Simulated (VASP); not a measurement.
System: SiO₂ (space group R32).

Method: plane-wave DFT, no spin polarisation; energies at scaled volumes of the given cell, shape and fractions fixed, counted from the fit's minimum, third-order Birch-Murnaghan fit (VASP 6.6.1). All runs: no spin polarisation.

| setting | value |
| --- | --- |
| k mesh | 4×4×4 |
| occupations | Gaussian |
| smearing width | 0.02 eV |
| wave cutoff | 520 eV |

Settings that differ: r2SCAN: potentials VASP-PAW-PBE-potentials,-recommended; LDA: potentials VASP-PAW-LDA-potentials,-recommended.

Predict the pressure against volume, with one curve for each functional. The cases: r2SCAN; LDA.

The fitted equilibrium volumes, smallest first, are LDA 15.796, r2SCAN 15.962 Å³/atom. The fitted bulk moduli, smallest first, are LDA 154.9, r2SCAN 156.3 GPa. For r2SCAN, the pressure falls from 7.17 GPa at volume 15.29 Å³/atom to −5.54 GPa at 16.56 Å³/atom, and changes sign near 15.94 Å³/atom. For LDA, the pressure falls from 7.16 GPa at volume 15.12 Å³/atom to −5.44 GPa at 16.38 Å³/atom, and changes sign near 15.78 Å³/atom.

r2SCAN:
| volume (Å³/atom) | pressure (GPa) |
| --- | --- |
| 15.29 | 7.17 |
| 15.60 | 3.53 |
| 15.92 | 0.19 |
| 16.24 | −2.82 |
| 16.56 | −5.54 |

LDA:
| volume (Å³/atom) | pressure (GPa) |
| --- | --- |
| 15.12 | 7.16 |
| 15.44 | 3.53 |
| 15.75 | 0.24 |
| 16.07 | −2.76 |
| 16.38 | −5.44 |

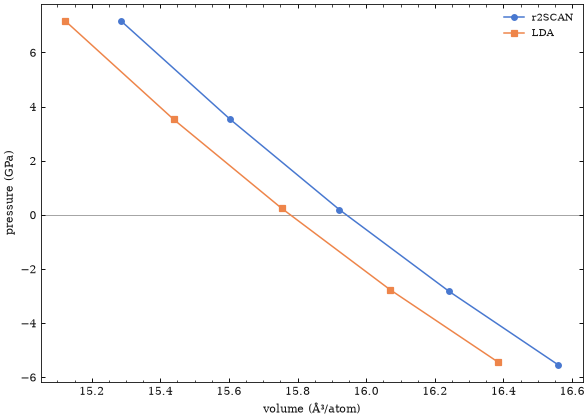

Note: the atomic fractions, and in a volume scan the shape, are frozen while scaling, which makes layered, chain and framework solids too stiff.

Wall times with 9 atoms in the input: LDA equation of state (6 runs), 17 to 98 s each on 4 MPI ranks of Intel Xeon Platinum 8488C (Sapphire Rapids); r2SCAN equation of state (6 runs), 75 s to 6.5 min each on 4 MPI ranks of Intel Xeon Platinum 8259CL (Skylake/Cascade Lake). Launch command: `mpirun -np 4 vasp_std > vasp.out`. The times give a sense of scale, and aren't a controlled comparison. The hosts were shared with other jobs, which can slow a run.
